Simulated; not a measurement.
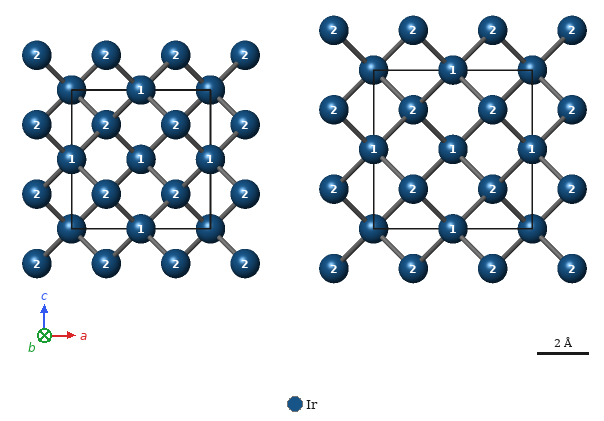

Two geometries of crystalline Ir (a generated structure, set up in Fd-3m) (coarse preliminary run), drawn at one scale. One is the start of a relaxation, the other its converged end. The picture is a ball-and-stick view of the conventional cell (4 times the calculation's cell), seen along the b axis. Lengths and directions refer to the drawn axes.

The calculation used DFT r2SCAN, scalar-relativistic, plane waves, PAW. (plane-wave cutoff 500 eV; k-point mesh 6 × 6 × 6; occupations gaussian; smearing width 0.1 eV; no spin polarisation; cell and atoms relaxed; force threshold 0.05 eV/Å; at most 60 steps)

### Which geometry has the lower energy?

The left one is the relaxed one. Case: Ge → Ir on all its sites, cell and atoms relaxed. After 4 accepted moves (5 points after the start) the energy has fallen by 2.900 eV per cell of the calculation. All forces vanish by symmetry, so only the cell relaxes. The pressure goes from −29.14 to −0.06 GPa. The SCF was repeated once at an unchanged geometry on a basis and grid sized afresh for the cell, which shifted the energy by 3.8 meV per cell of the calculation at most. No atom moves by more than 0.005 Å relative to the cell. The volume changes by −33.1 %, with a = b = c 6.323 → 5.530 Å (−12.5 %). Among the contacts that change: Ir1–Ir2 2.738 → 2.395 Å. The space group stays Fd-3m (No. 227).

Cost: the r2SCAN cell relaxation behind this (2 atoms in its input) took 15 s of wall time on one thread of Intel Xeon Platinum 8488C (Sapphire Rapids), with a peak memory of 0.59 GiB. The command was `dft run input.yaml --threads 1 --pin off --max-ram 2560MiB --backend cpu --events-out ev --progress --plain --runs-dir out`. The host was shared, so the time is rough. The program was a development build.
